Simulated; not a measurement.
System: BaO, space group Fm-3m (No. 225).

Starting cell:
```cif
data_structure
_symmetry_space_group_name_H-M 'P 1'
_symmetry_Int_Tables_number 1
_cell_length_a 3.8891
_cell_length_b 3.8891
_cell_length_c 3.8891
_cell_angle_alpha 60.000
_cell_angle_beta 60.000
_cell_angle_gamma 60.000
_cell_volume 41.59
loop_
_atom_site_label
_atom_site_type_symbol
_atom_site_fract_x
_atom_site_fract_y
_atom_site_fract_z
_atom_site_occupancy
Ba1 Ba 0.00000 0.00000 0.00000 1
O1 O 0.50000 0.50000 0.50000 1
```

Method: volume and cell lengths of one structure relaxed by several density functionals; plane waves with PAW datasets, Γ-centred k mesh. All runs: no spin polarisation.

occupations Gaussian; smearing width 0.02 eV.

The space group named is that of the starting cell.

Predict the volume by functional. The cases: PBE+D3(BJ); LDA; PBE.

LDA gives 20.06 Å³/atom, PBE+D3(BJ) 21.12 Å³/atom and PBE 21.64 Å³/atom.

```json
{"functional": "PBE+D3(BJ)", "volume (Å³/atom)": "21.12", "gap on the k mesh (eV)": "2.022"}
{"functional": "LDA", "volume (Å³/atom)": "20.06", "gap on the k mesh (eV)": "1.685"}
{"functional": "PBE", "volume (Å³/atom)": "21.64", "gap on the k mesh (eV)": "2.100"}
```

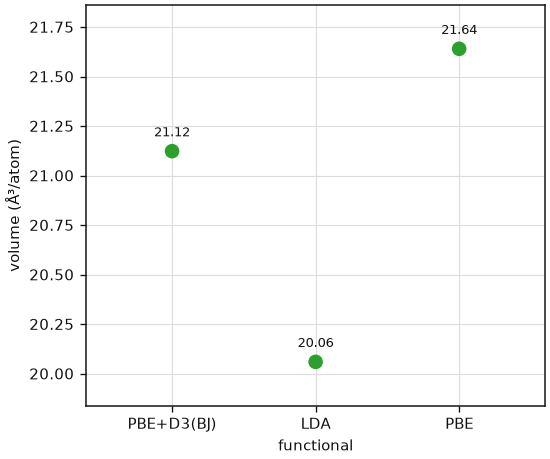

Wall-clock times with 2 atoms in the input, where recorded: LDA cell relaxation, 4.8 s on one thread of Intel Xeon 6975P-C (Granite Rapids); PBE+D3(BJ) cell relaxation, 5.2 s on one thread of Intel Xeon 6975P-C (Granite Rapids); PBE cell relaxation, 5.3 s on 2 threads of Intel Xeon Platinum 8259CL (Skylake/Cascade Lake). Each time covers all that its run computed. The hosts were shared, and the program was a development build.
